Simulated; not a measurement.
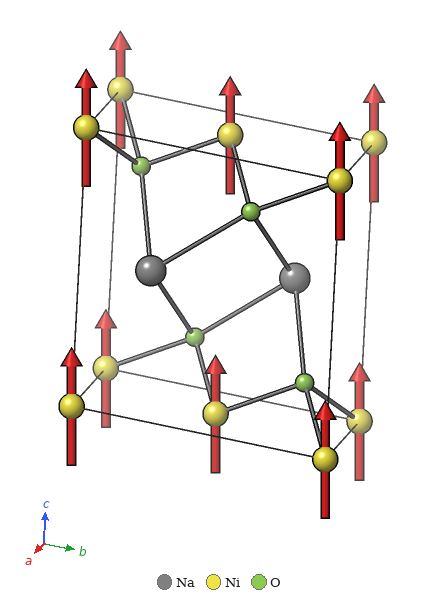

A ball-and-stick rendering, viewed slightly off an axis. The lines enclose the cell (the run's own, in a reduced setting); boundary atoms appear with their images. Arrows are the site magnetic moments above 0.25 μB (those induced on non-metal atoms are left out); longer means larger, and red and blue are up and down (without spin-orbit coupling the axis itself is arbitrary).

This is the state reached for NaNiO₂. Level of theory and settings: DFT PBE+D3(BJ), scalar-relativistic, plane waves, PAW, a cutoff energy of 420 eV, k-points about 0.21 Å⁻¹ apart, Gaussian smearing of 0.1 eV, collinear spins.

Question: Name the magnetic order and give the moments.

Answer: Ferromagnetic (within this cell). Site moments: 2 Ni +0.7 μB. The net spin moment of the whole cell is 2.0 μB, including what lies between the atoms and on sites without an arrow.

It goes back to a structure based on an entry of the Crystallography Open Database. Earlier steps of the study may have refined or changed the cell and positions. A calculation with the program used it as input.

Cost: the PBE+D3(BJ) single point behind this (8 atoms in its input) took 30 s of wall time on 2 threads of AMD EPYC 9R45 (Zen 5), with a peak memory of 1.3 GiB. The command was `dft run input.yaml --threads 2 --pin off --max-ram 5120MiB --backend cpu --events-out ev --progress --plain --runs-dir out`. The host was shared with other jobs. The program was a development build.
